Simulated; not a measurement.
A series of calculations on Ga$_{6}$AsP$_{4}$

Part 1: Relaxation

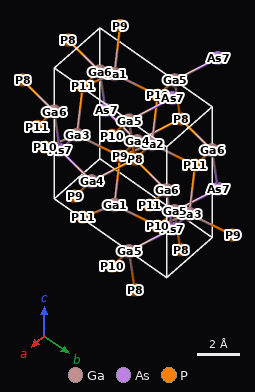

Starting structure of a defect cell of composition Ga$_{6}$AsP$_{4}$. The picture is a ball-and-stick view of the cell of the calculation, seen slightly off an axis.

Case: As after trading places with the vacancy, charge +0, atoms relaxed.

These are results of DFT PBE, scalar-relativistic, plane waves, PAW, not measurements.

Input file:
```yaml
crystal:
  lattice:
    - [0.0, 0.0, 6.3938254255]
    - [5.8216461915, 3.3611289958, 0.0]
    - [-5.8216461915, 3.3611289958, 0.0]
  atoms:
    - { symbol: Ga, position: [0.4999503398, 0.3333333333, 1.0] }
    - { symbol: Ga, position: [0.4999503398, 0.6666666667, 0.6666666667] }
    - { symbol: Ga, position: [0.4999503398, 0.0, 0.3333333333] }
    - { symbol: Ga, position: [0.9999503398, 0.3333333333, 0.3333333333] }
    - { symbol: Ga, position: [0.9999503398, 0.6666666667, 0.0] }
    - { symbol: Ga, position: [0.9999503398, 0.0, 0.6666666667] }
    - { symbol: As, position: [0.8740496602, 0.0, 1.3333333333] }
    - { symbol: P, position: [0.8740496602, 0.6666666667, 0.6666666667] }
    - { symbol: P, position: [0.3740496602, 0.3333333333, 0.3333333333] }
    - { symbol: P, position: [0.3740496602, 0.6666666667, 0.0] }
    - { symbol: P, position: [0.3740496602, 0.0, 0.6666666667] }
basis:
  ecutwfc: 420
  xc_grid: 2
kpoints:
  mp_grid: { grid: [2, 3, 3], shift: [0.5, 0.0, 0.0] }
hamiltonian:
  xc: pbe
scf:
  occupations: { method: gaussian, width: 0.02 }
output:
  forces: true
  stress: false
  eigenvalues: true
  write_density: true
  write_potential: true
  elf: true
  volumetric_format: npy
relax:
  adjacent_minimum: "off"
  f_tol: 0.02
  max_steps: 60
```

Launched with:
```bash
dft run input.yaml --threads 4 --pin off --max-ram 10240MiB --backend cpu --events-out ev --progress --plain --runs-dir out
```

### Where does the relaxation end?

The largest moves, 0.35 Å, are those of Ga4, Ga5 and Ga6. Ga6 goes roughly along [0 2 3]. By element the largest moves are Ga 0.35 Å, As 0.07 Å, P 0.07 Å. The lattice vectors keep their values. Some distances before and after: Ga4–As7 2.381 → 2.574 Å, Ga4–P8 2.381 → 2.477 Å, Ga4–P9 2.392 → 2.484 Å, Ga3–As7 2.392 → 2.464 Å. Among the angles between lasting bonds that change: Ga1–P10–Ga5 109.8° → 99.3°, As7–Ga5–P10 109.8° → 99.8°, As7–Ga5–P8 109.2° → 100.4°. Over 6 accepted moves (7 points after the start) the energy falls by 0.551 eV per cell of the calculation. Largest force component: 1.1 eV/Å at the start, 0.0098 eV/Å at the end. The line search rejected the trial step at point 5 of the run, counted from 0. Cost: 14 s on 4 threads of AMD EPYC 9R45 (Zen 5), on a shared host, peak memory 0.77 GiB.

Step by step:

| step | E − E(0), meV/atom | largest force component, eV/Å | note |
| --- | --- | --- | --- |
| 0 | 0.00 | 1.0945 |  |
| 1 | -36.12 | 0.4750 |  |
| 2 | -47.45 | 0.1801 |  |
| 3 | -48.96 | 0.1290 |  |
| 4 | -49.70 | 0.0999 |  |
| 5 | -49.37 | 0.1652 | rejected |
| 6 | -50.09 | 0.0234 |  |
| 7 | -50.10 | 0.0098 |  |

After the run, drawn alike:

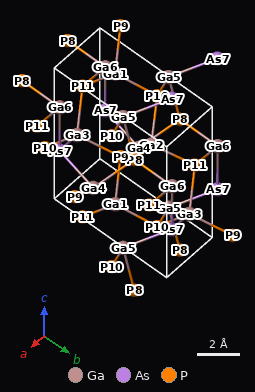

Limits of the set-up: the k-point mesh may be coarse for a cell with partly filled bands; the periodic images lie only 6.4 Å apart, so the values are limited by the cell's size.

Part 2: Relaxation

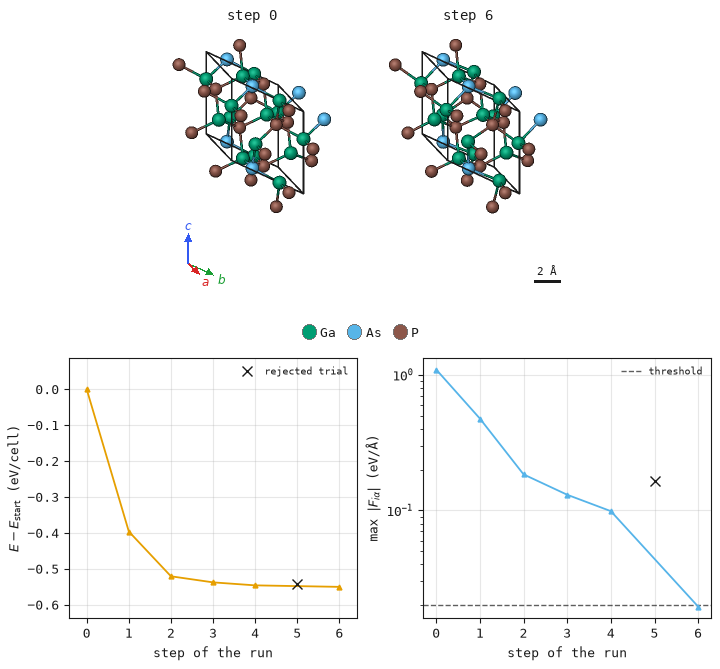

First and last geometry of a relaxation of a defect cell of composition Ga6AsP4, with the history of the run. The picture is a ball-and-stick view of the cell of the calculation, seen slightly off an axis.

Case: As on a P site beside a P vacancy, charge +0, atoms relaxed.

Theory: DFT PBE, scalar-relativistic, plane waves, PAW. Set-up: plane-wave cutoff 420 eV; k-point mesh 2 × 3 × 3; occupations gaussian; smearing width 0.02 eV; mesh shifted by (0.5, 0, 0); collinear spin; atoms relaxed in a fixed cell; force threshold 0.02 eV/Å; at most 60 steps.

**Did the run converge, and what did it change?**

It converged. The largest moves, 0.35 Å, are those of Ga atoms. Largest moves by element: Ga 0.35 Å, As 0.07 Å, P 0.06 Å. The cell stays as it was. Among the contacts that change: As–Ga 2.381 → 2.574 Å, Ga–P 2.381 → 2.476 Å, As–Ga 2.392 → 2.464 Å, Ga–P 2.381 → 2.341 Å. Bond angles that change, for instance: Ga–P–Ga 109.8° → 99.6°, As–Ga–P 109.8° → 99.9°, As–Ga–P 109.2° → 100.4°. After 5 accepted moves (6 points after the start) the energy has fallen by 0.550 eV per cell of the calculation. Largest force component: 1.1 eV/Å at the start, 0.02 eV/Å at the end. The line search rejected the trial step at point 5 of the run, counted from 0. Cost: 17 s on 4 threads of AMD EPYC 9R45 (Zen 5), on a shared host, peak memory 0.81 GiB.

Limits of the set-up: the k-point mesh may be coarse for a cell with partly filled bands; the periodic images lie only 6.4 Å apart, so the values are limited by the cell's size.

Part 3: Path

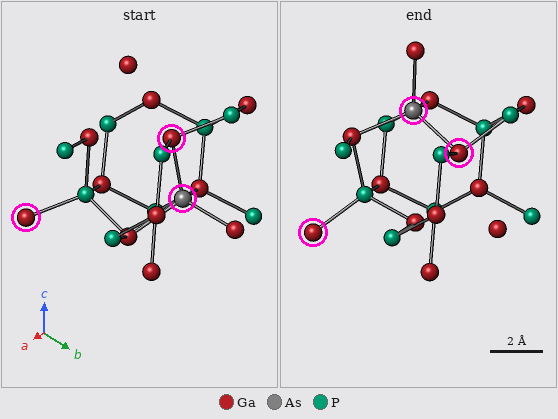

The two relaxed end points of a path for a defect cell of composition Ga₆AsP₄ (11 atoms in the cell). The picture is a ball-and-stick view of the atoms within 4.9 Å of the middle of the path, seen slightly off an axis. The atoms that move most are ringed. Bonds to atoms that aren't drawn are left out.

Computed with an electronic-structure code, DFT PBE, scalar-relativistic, plane waves, PAW.

The input:
```yaml
crystal:
  lattice:
    - [0.0, 0.0, 6.3938254255]
    - [5.8216461915, 3.3611289958, 0.0]
    - [-5.8216461915, 3.3611289958, 0.0]
  atoms:
    - { symbol: Ga, position: [0.4993751476, 0.3333333333, 1.0] }
    - { symbol: Ga, position: [0.512629499, 0.6666666667, 0.6666666667] }
    - { symbol: Ga, position: [0.4856957451, 0.0, 0.3333333333] }
    - { symbol: Ga, position: [0.9916948462, 0.2881248301, 0.3444484143] }
    - { symbol: Ga, position: [0.9916948462, 0.7229902509, 0.0452085032] }
    - { symbol: Ga, position: [0.9916948462, -0.011115081, 0.6103430825] }
    - { symbol: As, position: [0.8847187286, 0.3333333333, 1.0] }
    - { symbol: P, position: [0.8836325753, 0.6666666667, 0.6666666667] }
    - { symbol: P, position: [0.3762713685, 0.3339223293, 0.3364284147] }
    - { symbol: P, position: [0.3762713685, 0.6691727521, -0.000588996] }
    - { symbol: P, position: [0.3762713685, -0.0030950814, 0.6641605812] }
basis:
  ecutwfc: 420
  xc_grid: 2
kpoints:
  mp_grid: { grid: [2, 3, 3], shift: [0.5, 0.0, 0.0] }
hamiltonian:
  xc: pbe
scf:
  occupations: { method: gaussian, width: 0.02 }
output:
  forces: true
neb:
  images: 5
  f_tol: 0.05
  max_iterations: 70
  order_check: false
  final_atoms:
    - { symbol: Ga, position: [0.4839727064, 0.3333333333, 1.0] }
    - { symbol: Ga, position: [0.5135433247, 0.6666666667, 0.6666666667] }
    - { symbol: Ga, position: [0.4995009671, 0.0, 0.3333333333] }
    - { symbol: Ga, position: [0.9915412072, 0.3442082573, 0.2874721123] }
    - { symbol: Ga, position: [0.9915412072, 0.6099305217, -0.010874924] }
    - { symbol: Ga, position: [0.9915412072, 0.045861221, 0.7234028116] }
    - { symbol: As, position: [0.8848208137, 0.0, 1.3333333333] }
    - { symbol: P, position: [0.8846694312, 0.6666666667, 0.6666666667] }
    - { symbol: P, position: [0.3762731584, 0.3366151665, 0.3341284953] }
    - { symbol: P, position: [0.3762731584, 0.6641799955, -0.0032818331] }
    - { symbol: P, position: [0.3762731584, -0.0007951619, 0.6691533379] }
```

Launched with:
```bash
dft run input.yaml --threads 4 --pin off --max-ram 10240MiB --backend cpu --events-out ev --progress --plain --runs-dir out
```

Q: Predict the minimum-energy path and its barrier.

A: The barrier is about 1.35 eV in both directions, with image 3 at the top; the ends have the same energy. The As atom travels furthest, 3.88 Å from end to end, along [0 −1 1], on a path that bends up to 0.69 Å away from the straight line. At the highest image its nearest neighbour (Ga) is 2.41 Å away, against 2.46 Å at the start, and the surrounding atoms stand up to 0.66 Å off the mean of their end positions. The band is converged.

Energies of the converged images:

```
image  path (Å)  E (eV)
    0      0.00   0.000
    1      0.75   0.194
    2      1.50   0.996
    3      2.25   1.354
    4      3.23   1.054
    5      4.21   0.501
    6      5.18   0.000
```

The geometry at the top of the path:

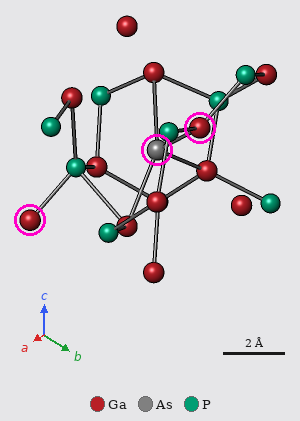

Limits of the set-up: the k-point mesh may be coarse for a cell with partly filled bands; the periodic images lie only 6.4 Å apart, so the values are limited by the cell's size.

The run took 3.8 min on 4 threads of AMD EPYC 9R45 (Zen 5) (shared host), peak memory 1.5 GiB.
